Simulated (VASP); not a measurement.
System: Se.

```
CELL_PARAMETERS angstrom
4.86816 0.00000 0.00000
0.00000 7.90933 0.00000
0.00000 0.00000 2.74020
ATOMIC_POSITIONS crystal
Se 0.67408 0.40105 0.26384
Se 0.82592 0.90105 0.73616
Se 0.32592 0.59895 0.26384
Se 0.17408 0.09895 0.73616
```

Space group P2₁2₁2; a cell that goes back to a database of computed crystals (as listed there, or changed since), not necessarily the ambient phase; not relaxed (largest force 0.6 eV/Å).

The calculation used VASP 6.6.1, Kohn-Sham DFT of a periodic cell, PBEsol, VASP PAW PBE potentials, recommended.

> What will maps of the valence pseudo-density and electron localisation function show?

Se–Se (2.31 Å): the density is about 0.71 e/Å³ at the midpoint; the ELF peaks at about 0.75 between the atoms (a shared electron pair).

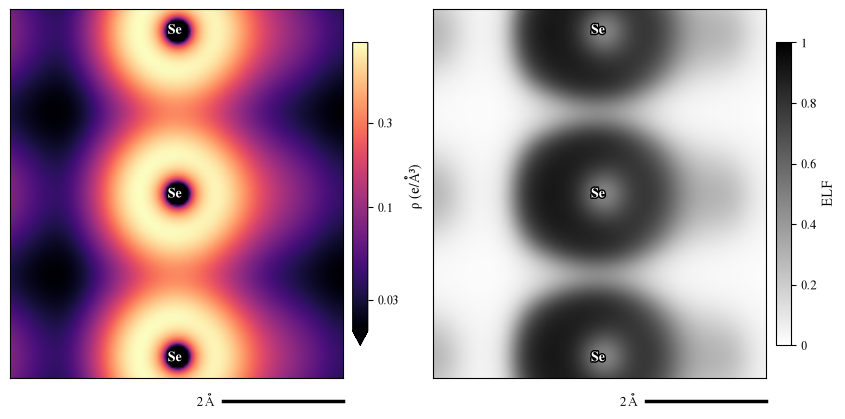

Computed valence pseudo-density and electron localisation function on the (010) plane of the conventional cell, in this order. 

In a PAW calculation such maps are meaningful between the atoms, not at the nuclei.

The PBEsol single point behind this (4 atoms in its input) took 15 s of wall time on one MPI rank of Intel Xeon 6975P-C (Granite Rapids). Command: `mpirun -np 1 vasp_std > vasp.out`. The host was shared, so the time is rough.
